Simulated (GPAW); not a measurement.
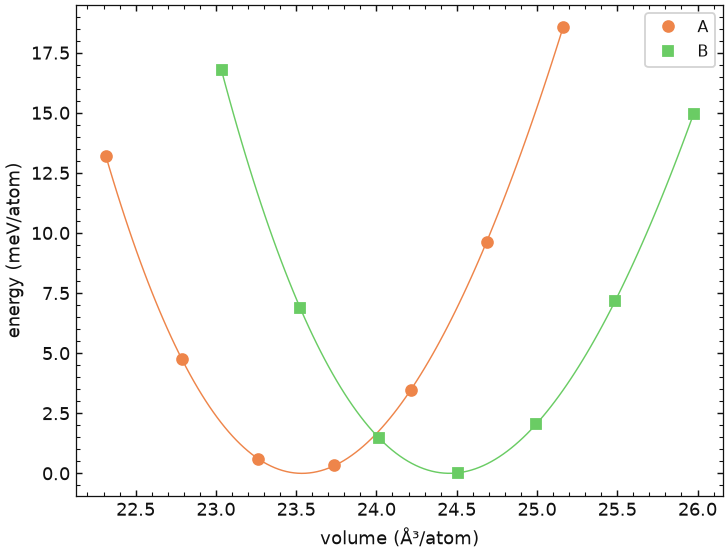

The figure compares two calculations of the energy against volume, each curve from its own zero. The first is for HgSe, space group Fm-3m (No. 225).

The cell holds 2 atoms.

Method: PAW DFT in plane waves, on a grid or in atomic orbitals, no spin polarisation; energies at scaled volumes of the given cell, shape and fractions fixed, counted from the fit's minimum, third-order Birch-Murnaghan fit (GPAW 26.7.0). Level: PBE.

```
         setting                                 value
          k mesh                                 8×8×8
     occupations                           Fermi–Dirac
  smearing width                               0.05 eV
      potentials  GPAW PAW data sets (gpaw data 1.2.1)
     wave cutoff                                600 eV
program settings                              basis pw
```

In the second, Hg is replaced by Cd on all its sites, which gives CdSe in the same structure. The second calculation uses k mesh 8×8×8.

**Which of A and B is the second calculation, and what did the change do?**

A. The equilibrium volume falls from 24.45 to 23.54 Å³/atom (−3.7 %) and the bulk modulus rises from 57.5 to 60.2 GPa (+4.7 %).

For HgSe, limits of the calculation: spin-orbit coupling left out, heavy elements.

V0 and the bulk modulus come from third-order Birch–Murnaghan fits.

Timing: of two timed runs behind this (PBE equation of state; inputs of 2 atoms), the shorter took 83 s of wall time and the longer 93 s, on one thread of Arm Neoverse V2. The hosts were shared, so the times are rough.
